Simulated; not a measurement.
**Run report: InGaP₂, single-point calculation**

System: InGaP₂ (Cm, 12 atoms in the cell).
Method: DFT PBEsol, scalar-relativistic, plane waves, PAW, no spin polarisation.

The structure derives from a Materials Project entry. It belongs to a series of runs on one base structure; here: the crystal above the cut slid by 0.2 of the vector 1 a1 + 0 a2 (6.956 Å). Figures and captions count atoms from 1; the log counts them from 0 in places.

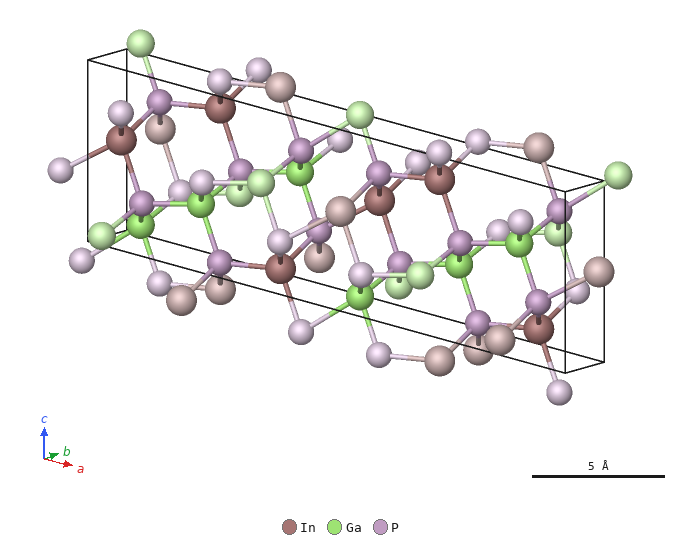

**Figure 1.** The input geometry (ball-and-stick view of the cell 2 times as large as that of the calculation, set on its symmetry axes, seen slightly off an axis; neighbours outside the cell are drawn fainter). An atom can appear more than once, as a periodic image. Near neighbours in the periodic cell (some may lie outside the picture): In has 4 P at 2.49 to 2.79 Å; Ga has 4 P at 2.35 to 2.83 Å; P has 1 Ga at 2.35 Å and 3 In at 2.49 to 2.79 Å; P has 3 Ga at 2.42 to 2.83 Å and 1 In at 2.54 Å.

### Summary

- outcome: converged
- space group (tolerance 0.01 Å): Cm (8)
- electrons treated: 108
- free energy: −32247.8035 eV
- Fermi energy: 7.359 eV
- gap on the k-point mesh: 0.19 eV
- pressure: −0.37 GPa
- largest force (length of the vector): 1.423 eV/Å
- hardware: 2 threads of Arm Neoverse V1, 24 GiB of memory available, shared host
- wall time: 68 s (CPU time 2.3 min)
- peak memory: 0.85 GiB

### Notes

The program warns: the k-point mesh lowers the symmetry that the run can use.

### Input
```yaml
crystal:
  lattice:
    - [0.0, 2.3088236611, -6.5618686747]
    - [-3.9989998868, 0.0, 0.0]
    - [-1.9994999434, 10.8514712073, -1.3123737349]
  atoms:
    - { symbol: In, position: [0.4731004398, 0.8330957915, 0.1238084171] }
    - { symbol: In, position: [0.4064337731, 0.1664291248, 0.4571417504] }
    - { symbol: In, position: [0.3397671065, 0.4997624581, 0.7904750837] }
    - { symbol: Ga, position: [0.8417996256, 0.9999786836, 0.7900426329] }
    - { symbol: Ga, position: [0.975132959, 0.3333120169, 0.1233759662] }
    - { symbol: Ga, position: [0.9084662923, 0.6666453502, 0.4567092995] }
    - { symbol: P, position: [0.4679954941, 0.9602122866, 0.8695754268] }
    - { symbol: P, position: [0.6013288275, 0.29354562, 0.2029087601] }
    - { symbol: P, position: [0.5346621608, 0.6268789533, 0.5362420934] }
    - { symbol: P, position: [0.0684409071, 0.790046905, 0.20990619] }
    - { symbol: P, position: [0.0017742404, 0.1233802384, 0.5432395233] }
    - { symbol: P, position: [-0.0648924262, 0.4567135717, 0.8765728566] }
basis:
  ecutwfc: 420
kpoints:
  mp_grid: { grid: [4, 7, 3] }
hamiltonian:
  xc: pbesol
scf:
  occupations: { method: gaussian, width: 0.05 }
output:
  forces: true
  stress: true
  eigenvalues: true
  write_density: true
  write_potential: true
  elf: true
  volumetric_format: npy
```

Launched with:
```bash
dft run input.yaml --threads 2 --pin off --max-ram 5120MiB --backend cpu --events-out ev --progress --plain --runs-dir out
```

### Log
```
Warning: crystal.symmetry: narrowed to the stabiliser of the k-point mesh — unitary ops 2 → 1; excluded 1 operation that carries a point of the 4×7×3 mesh (shift [0, 0, 0]) off the mesh (the run samples exactly the mesh kpoints.mp_grid names, as under crystal.symmetry.detect: false, and its converged state has the mesh's symmetry, not the crystal's; ε∞, the Born charges and the force constants of a linear response (`dielectric:` by the response, `phonons.method: dfpt`) are averaged over those of the crystal's operations that the state keeps within a tolerance, where `mesh_tensors`, `unaveraged_element` or `gamma_mean_max_change_ev_ang2` stands beside them; a row that `dielectric.field_direction` solves alone is averaged likewise, with nothing beside; a Γ-centred mesh of equal divisions is mapped onto itself by every operation and keeps the whole group, as does a half-shifted one under kpoints.further_shifts: images)
Engine: dft, aarch64-unknown-linux-gnu
Pseudopotentials: kind: paw
Pseudopotential: In, paw, valence charge 13, recommended cutoff 420 eV (normal), In.paw
Pseudopotential: Ga, paw, valence charge 13, recommended cutoff 420 eV (normal), Ga.paw
Pseudopotential: P, paw, valence charge 5, recommended cutoff 420 eV (normal), P.paw
Functional definition: PBEsol
  exchange = pbesol_x
  correlation = pbesol_c
Crystal: 12 atoms, lattice volume = 272.635 Å³
Basis set: ecut = 420 eV, 5361 PW (Γ), exchange–correlation on 96×54×150 points (8 copies of the dense FFT grid, shifted against one another)
Bands: 66, of which v1, the nominal top of the filled ones, is band 54 counted from 1 (53 counted from 0)
Symmetry: 1 space group operations
k-points: 43 of 84 (time reversal used)
Non-local potential: In, projectors of the file, l = 0: 2, l = 1: 2, l = 2: 2, l = 3: 2
Non-local potential: Ga, projectors of the file, l = 0: 2, l = 1: 2, l = 2: 3, l = 3: 1
Non-local potential: P, projectors of the file, l = 0: 2, l = 1: 2, l = 2: 2
PAW form: soft (Blöchl's): semilocal exchange-correlation on the pseudo side does not see the compensation charge
PAW frozen core: In, regenerated for the run's functional, and the local potential with it (the file was generated under x = pbe(κ = 0.804, μ = 0.2195149727645171), c = pbe(β = 0.06672455060314922))
PAW frozen core: Ga, regenerated for the run's functional, and the local potential with it (the file was generated under x = pbe(κ = 0.804, μ = 0.2195149727645171), c = pbe(β = 0.06672455060314922))
PAW frozen core: P, regenerated for the run's functional, and the local potential with it (the file was generated under x = pbe(κ = 0.804, μ = 0.2195149727645171), c = pbe(β = 0.06672455060314922))
PAW one-centre angular grid: In, 590 points (default); XC on 64 Gauss nodes
PAW one-centre angular grid: Ga, 590 points (default); XC on 64 Gauss nodes
PAW one-centre angular grid: P, 110 points (default); XC on 64 Gauss nodes
Initial density: superposition of atomic densities (neutral atoms: chi_scale 0, normalization atom), corrected by the library's trained network
Initial wavefunctions: pseudopotential atomic-orbital guess
Functional: x = pbesol(κ = 0.804, μ = 0.12345679012345678), c = pbesol(β = 0.046)
SCF iter   1: F=—  HF=-32247.839444 eV  |F-HF|=—  |Δ(HF+E_count)|=         —  Δρ=4.58e-3  dr2=8.94e-2  ethr=1.77e-3  ⟨swp⟩=8.2  Hψ=12872  notcnv=0  defer=56
preconditioner: auto → Resta (q_TF=auto, 2.338 Å⁻¹)  ε∞=4.1  [insulator: Δε(μ)=0.186 eV  Ē_g=13.305 eV  σ=0.050 eV  W_gap=0.99  n_scr=60 (ndim 8)  ℏωp=23.4 eV  f_vac=0.011  D(μ)=0.04/eV (n_scr^D=0)  ε∞_Penn≈4.1]
SCF iter   2: F=—  HF=-32247.808240 eV  |F-HF|=—  |Δ(HF+E_count)|=   3.12e-2  Δρ=2.12e-3  dr2=1.86e-2  ethr=8.27e-5  ⟨swp⟩=2.0  Hψ=4102  notcnv=0  defer=204
SCF iter   3: F=—  HF=-32247.803540 eV  |F-HF|=—  |Δ(HF+E_count)|=   4.70e-3  Δρ=5.31e-4  dr2=1.05e-3  ethr=1.73e-5  ⟨swp⟩=2.0  Hψ=4729  notcnv=0  defer=204
SCF iter   4: F=—  HF=-32247.803507 eV  |F-HF|=—  |Δ(HF+E_count)|=   3.32e-5  Δρ=2.67e-4  dr2=2.77e-4  ethr=9.71e-7  ⟨swp⟩=2.0  Hψ=4935  notcnv=0  defer=204
SCF iter   5: F=—  HF=-32247.803461 eV  |F-HF|=—  |Δ(HF+E_count)|=   4.60e-5  Δρ=1.01e-4  dr2=3.68e-5  ethr=2.56e-7  ⟨swp⟩=2.0  Hψ=4947  notcnv=0  defer=204
SCF iter   6: F=—  HF=-32247.803493 eV  |F-HF|=—  |Δ(HF+E_count)|=   3.27e-5  Δρ=3.46e-5  dr2=4.46e-6  ethr=3.41e-8  ⟨swp⟩=2.0  Hψ=4950  notcnv=0  defer=210
SCF iter   7: F=—  HF=-32247.803497 eV  |F-HF|=—  |Δ(HF+E_count)|=   3.76e-6  Δρ=1.13e-5  dr2=6.94e-7  ethr=4.13e-9  ⟨swp⟩=2.0  Hψ=4961  notcnv=0  defer=211
SCF iter   8: F=-32247.803497 eV  HF=-32247.803497 eV  |F-HF|=1.38e-10  |Δ(HF+E_count)|=   1.37e-7  Δρ=3.82e-6  dr2=5.57e-8  ethr=9.26e-11  ⟨swp⟩=18.0  Hψ=24063  notcnv=0
SCF 1 converged in 8 iterations: F = -32247.803497 eV  dr2 = 5.57e-8
  greatest PAW one-centre occupation: 0.995 electrons in one spin orbital (limit 2), on the Ga atom at site 4 (counted from 0), in its partial waves of l = 2
SCF converged after 8 iterations
Free energy (F): -32247.803497 eV
Harris-Foulkes:  -32247.803497 eV  (|F-HF|=1.38e-10)
Internal energy: -32247.803462 eV  (E = F + TS)
E sigma→0 (E₀):  -32247.803479 eV
Entropy (-TS):   -0.000036 eV (-0.003 meV/atom)
Fermi energy:    7.359091 eV
--- Per-component energies (eV) ---
  E_band       = -342.612530
  E_kinetic    = 1495.802531
  E_local      = -10819.373725  (includes V_loc(G=0)·N_el)
  E_nonlocal   = 2589.072022
  E_hartree    = 4710.079824
  E_xc         = -1209.344018
  E_vxc        = -834.878161  (∫ρ·V_xc dr)
  E_paw        = -21428.702535  (= ΣΔE_a)
  E_vpaw       = -2193.396930  (= ΣTr[D̂ρ^β])
  E_aug_tail   = -0.000234  (compensation charges beyond the density's cutoff)
  E_ewald      = -7588.910544
  E_core_change = 3.573217  (= ΣΔE_core)
  E_smearing   = -0.000036  (= −TS)
  E_closure    = 0.000000  (closes the sum)
  Σ components = -32247.803497   (vs F -32247.803497, Δ=0.00e0)
--- Forces (eV/Å), atoms counted from 1 ---
  atom   1  In    -0.00013345    -0.95971157     0.40336739
  atom   2  In     0.00007387     0.11807508     0.25872394
  atom   3  In    -0.00026321    -0.08336145     0.07487497
  atom   4  Ga    -0.00093572    -0.20975339    -0.15779382
  atom   5  Ga    -0.00074323    -0.22127290     0.54914400
  atom   6  Ga    -0.00067129     0.16009044     0.17376433
  atom   7  P      0.00101981     1.25671814    -0.66831659
  atom   8  P      0.00027079    -0.04344880     0.13857953
  atom   9  P     -0.00003450    -0.02386872    -0.16299191
  atom  10  P      0.00033727    -0.09339321     0.12666482
  atom  11  P      0.00038153    -0.24968691    -0.14571160
  atom  12  P      0.00069817     0.34962205    -0.59029328
  max |Σ_I F_I| component: 1.18e-5 eV/Å
--- Stress (GPa, compression-positive) ---
       -0.448492      -0.001950      -0.000118
       -0.001950      -2.181727       3.971488
       -0.000118       3.971488       1.505350
  P = ⅓ Tr σ = -0.3750 GPa (-3.750 kbar)
--- Band table (eV; the first three rows and the last of 43) ---
  k-point 0: bands = ["-8.0551", "-8.0076", "-7.9789", "-7.9369", "-7.9334", "-7.6621", "-7.6405", "-7.5849", "-7.5818", "-7.5477", "-7.5418", "-7.5366", "-7.5010", "-7.4798", "-7.4550", "-7.4495", "-7.3523", "-7.3470", "-7.2678", "-7.2608", "-7.2431", "-7.1763", "-7.1258", "-7.0856", "-7.0732", "-7.0521", "-6.9731", "-6.9561", "-6.9478", "-6.9437", "-5.0331", "-3.9446", "-3.7112", "-3.1108", "-2.8094", "-2.2250", "0.4237", "0.8344", "1.1313", "2.0396", "2.4495", "3.7940", "4.5649", "4.8034", "4.9653", "5.5678", "5.7817", "5.8789", "6.0487", "6.2433", "6.5024", "6.5650", "6.9295", "6.9707", "7.4855", "7.8774", "8.3983", "8.5934", "8.9477", "9.2093", "10.2264", "10.6217", "10.7674", "11.0544", "11.2248", "11.5024"]
  k-point 1: bands = ["-8.0551", "-8.0076", "-7.9789", "-7.9369", "-7.9334", "-7.6627", "-7.6408", "-7.5849", "-7.5818", "-7.5466", "-7.5395", "-7.5366", "-7.5010", "-7.4824", "-7.4549", "-7.4499", "-7.3522", "-7.3468", "-7.2661", "-7.2608", "-7.2441", "-7.1741", "-7.1296", "-7.0865", "-7.0718", "-7.0515", "-6.9735", "-6.9562", "-6.9475", "-6.9434", "-4.9018", "-4.4312", "-3.2718", "-3.1554", "-2.6963", "-2.2887", "0.2374", "0.8875", "1.1591", "1.3721", "3.5983", "4.0168", "4.4218", "4.4729", "5.1084", "5.5606", "5.5991", "5.8086", "6.0597", "6.0727", "6.2892", "6.4496", "6.7480", "6.9463", "7.8765", "8.3597", "8.4438", "8.7488", "8.9345", "9.4395", "9.6241", "10.1554", "10.7956", "10.8347", "11.2973", "11.4095"]
  k-point 2: bands = ["-8.0510", "-8.0073", "-7.9832", "-7.9373", "-7.9333", "-7.6581", "-7.6387", "-7.5933", "-7.5759", "-7.5436", "-7.5394", "-7.5385", "-7.5073", "-7.4753", "-7.4571", "-7.4479", "-7.3705", "-7.3356", "-7.2678", "-7.2629", "-7.2382", "-7.1674", "-7.1215", "-7.0965", "-7.0667", "-7.0593", "-6.9717", "-6.9601", "-6.9531", "-6.9415", "-4.8623", "-3.8617", "-3.5069", "-3.0142", "-2.7003", "-2.1671", "0.4306", "0.8937", "1.1706", "1.9389", "2.6478", "3.7652", "3.9305", "4.1980", "4.5966", "4.9866", "5.1688", "5.3742", "5.5151", "5.5617", "5.7759", "6.1530", "6.3966", "7.2637", "7.8948", "8.7729", "9.3250", "9.4854", "9.7788", "10.1819", "10.4778", "10.5460", "10.9391", "11.1306", "11.1702", "11.2371"]
  k-point 42: bands = ["-8.0353", "-8.0241", "-7.9880", "-7.9497", "-7.9222", "-7.6501", "-7.6432", "-7.6065", "-7.5570", "-7.5488", "-7.5460", "-7.5311", "-7.5226", "-7.5056", "-7.4664", "-7.4410", "-7.3740", "-7.3043", "-7.2938", "-7.2562", "-7.2419", "-7.1721", "-7.0992", "-7.0709", "-7.0673", "-7.0506", "-6.9862", "-6.9817", "-6.9369", "-6.9217", "-3.4024", "-3.3008", "-2.7940", "-2.6074", "-2.3946", "-2.3323", "0.3918", "0.7230", "0.8146", "1.2288", "1.4306", "1.6082", "3.6954", "3.9407", "4.1693", "4.2428", "4.5541", "4.5880", "4.8614", "5.0468", "5.6438", "5.6804", "6.2173", "6.5047", "7.6152", "8.2146", "8.4921", "8.7489", "9.1286", "9.3358", "9.4895", "9.6372", "10.8415", "11.2831", "11.6943", "11.9017"]
```

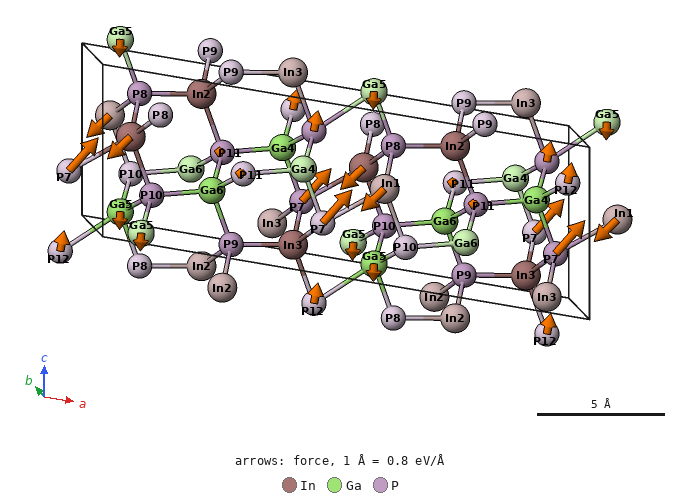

**Figure 2.** Forces on the atoms as orange arrows (ball-and-stick view of the cell 2 times as large as that of the calculation, set on its symmetry axes, seen slightly off an axis; neighbours outside the cell are drawn fainter; atoms are numbered from 1 in the order of the input). The largest act on P7 (1.42 eV/Å); In1 (1.04 eV/Å); P12 (0.69 eV/Å); Ga5 (0.59 eV/Å). The geometry is not a stationary point of this energy.

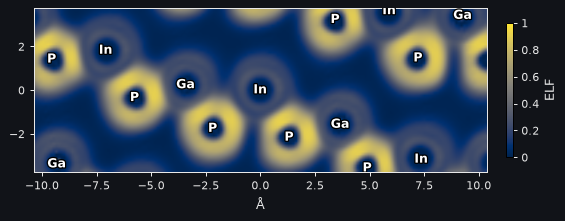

**Figure 3.** Electron localisation function on the (010) plane of the conventional cell. Atoms in the plane: In, Ga and P. Ga–P (2.35 Å): the ELF is about 0.75 at the midpoint. In–P (2.49 Å): the ELF is about 0.55 at the midpoint. Ga–P (2.42 Å): the ELF is about 0.75 at the midpoint. In–P (2.54 Å): the ELF is about 0.55 at the midpoint. In–P (2.79 Å): the ELF is about 0.55 at the midpoint. The plotted fields are those of the smooth pseudo-waves, so they aren't physical inside the PAW spheres.

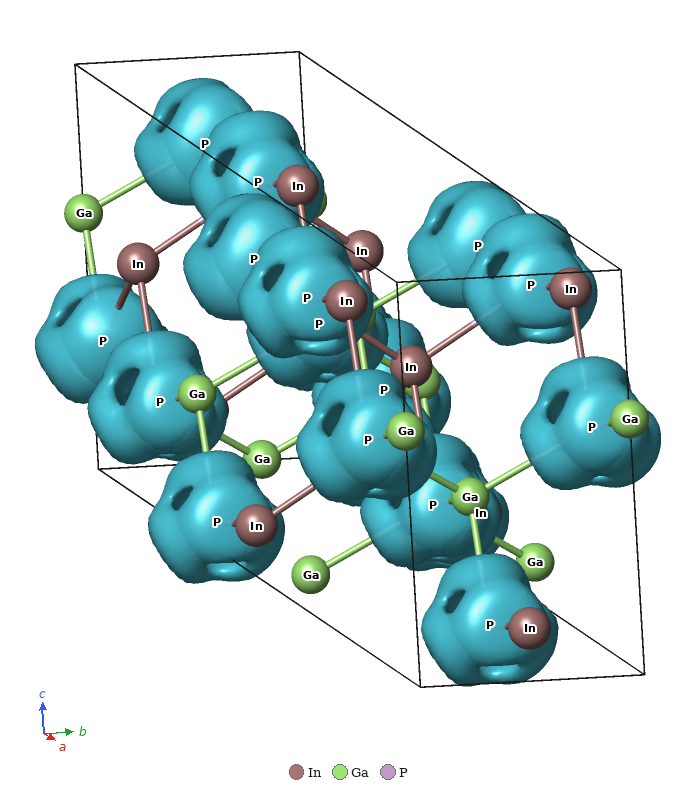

**Figure 4.** Isosurface of the electron localisation function at 0.75 (cyan), seen slightly off an axis. Only the valence region is drawn (cores and ρ < 0.01 e/Å³ removed). Sticks mark near contacts. The outline is the cell set on symmetry axes. Along the contacts the grid gives the following. Ga–P (2.35 Å): the ELF is about 0.75 at the midpoint. In–P (2.49 Å): the ELF is about 0.55 at the midpoint.
